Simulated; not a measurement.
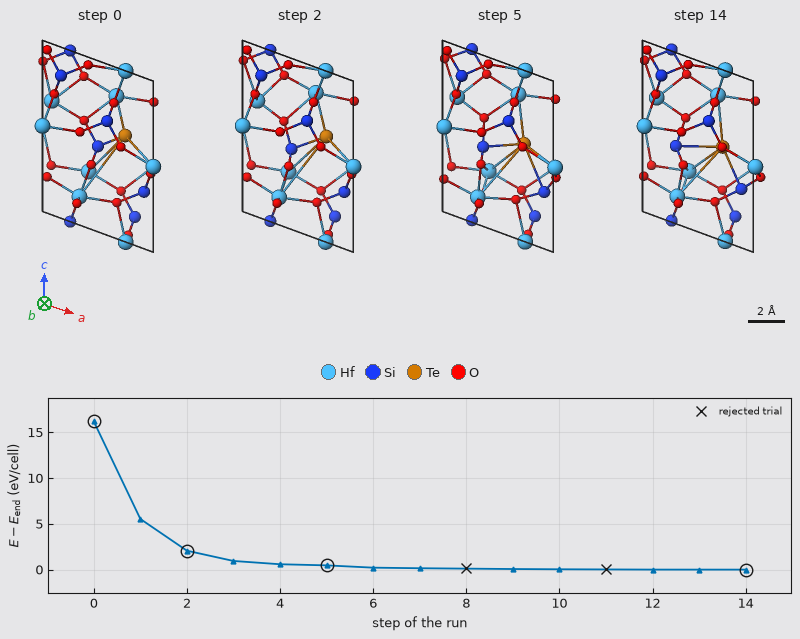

Frames of a relaxation of a defect cell of composition Hf6Si6TeO23, marked on the history of the run. A ball-and-stick model of the cell of the calculation (origin shifted), seen along the b axis.

The calculation used DFT PBEsol, scalar-relativistic, plane waves, PAW. (plane-wave cutoff 420 eV; k-point mesh 2 × 2 × 2; occupations gaussian; smearing width 0.02 eV; no spin polarisation; atoms relaxed in a fixed cell; force threshold 0.03 eV/Å; at most 40 steps)

Describe the path.

Over 12 accepted moves (14 points after the start) the energy falls by 16.188 eV per cell of the calculation. The largest force component goes from 37 to 0.021 eV/Å. The line search rejected the trial steps at points 8, 11 of the run, counted from 0. The atom that moves furthest is a Si atom (1.23 Å roughly along [−3 0 −1]). By element the largest moves are Si 1.23 Å, Te 0.65 Å, O 0.58 Å, Hf 0.33 Å. The cell stays as it was. Near-neighbour distances that change, for instance: O–Si 3.532 → 1.936 Å, Si–Si 3.613 → 2.531 Å, Si–Te 1.630 → 2.614 Å, O–Si 3.308 → 2.461 Å. New near contacts form, among them: O–Si (3.53 → 1.94 Å), Si–Si (3.61 → 2.53 Å), Si–Te (3.31 → 2.57 Å). Bond angles that change, for instance: Hf–O–Si 99.1° → 144.2°, Hf–O–Si 149.3° → 105.8°, Te–Si–O 116.3° → 74.8°. From step 0 to 2: a Si atom moves most (0.39 Å), energy −14.121 eV per cell of the calculation. From step 2 to 5: a Si atom moves most (0.48 Å), energy −1.602 eV per cell of the calculation. From step 5 to 14: a Si atom moves most (0.41 Å), energy −0.465 eV per cell of the calculation.

Limits of the set-up: the periodic images lie only 6.6 Å apart, so the values are limited by the cell's size.

Time and hardware: the PBEsol relaxation behind this (36 atoms in its input) needed 1.9 min of wall time on 8 threads of Arm Neoverse V1, with a peak memory of 2.3 GiB. The command was `dft run input.yaml --threads 8 --pin off --max-ram 16384MiB --backend cpu --events-out ev --progress --plain --runs-dir out`. The host was shared with other jobs. The program was a development build.
